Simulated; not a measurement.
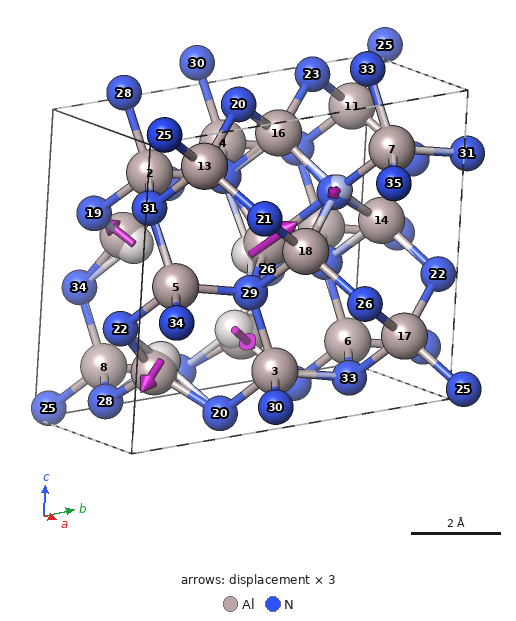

This is a relaxation of a defect cell of composition Al₁₈N₁₇ (cell charge +3). The starting structure is drawn faded, the final one solid; purple arrows show the displacements, magnified 3 times.

A ball-and-stick model of the cell of the calculation (origin shifted), seen slightly off an axis.

These are results of DFT PBEsol, scalar-relativistic, plane waves, PAW, not measurements. (plane-wave cutoff 420 eV; k-point mesh 2 × 2 × 2; occupations gaussian; smearing width 0.02 eV; mesh shifted by (0.5, 0.5, 0.5); collinear spin; atoms relaxed in a fixed cell; force threshold 0.03 eV/Å; at most 40 steps)

Q: Atoms of which element are displaced furthest, and by how much?

A: Aluminium: up to 0.53 Å, against 0.12 Å for nitrogen.

Q: What did the optimiser do to the structure, and how much energy did it gain?

A: The atom that moves furthest is an Al atom (0.53 Å along [1 1 1]). By element the largest moves are Al 0.53 Å, N 0.12 Å. The lattice vectors keep their values. Near-neighbour distances that change, for instance: Al–N 2.976 → 2.332 Å, Al–N 1.894 → 1.808 Å, Al–N 1.912 → 1.989 Å, Al–N 1.871 → 1.809 Å. New near contacts form, among them: Al–N (2.98 → 2.33 Å). Bond angles that change, for instance: Al–N–Al 104.9° → 90.6°, Al–N–Al 109.9° → 99.3°, Al–N–Al 109.4° → 99.3°. Over 6 geometry steps the energy falls by 1.970 eV per cell of the calculation. Largest force component: 2 eV/Å at the start, 0.023 eV/Å at the end. The program noted that the starting moments weren't kept. The run took 62 s on 8 threads of Arm Neoverse V1, on a shared host, peak memory 1.6 GiB.

Limits of the set-up: the periodic images lie only 7.3 Å apart, so the values are limited by the cell's size; the cell is charged, on a uniform background, and energies carry no finite-size correction.
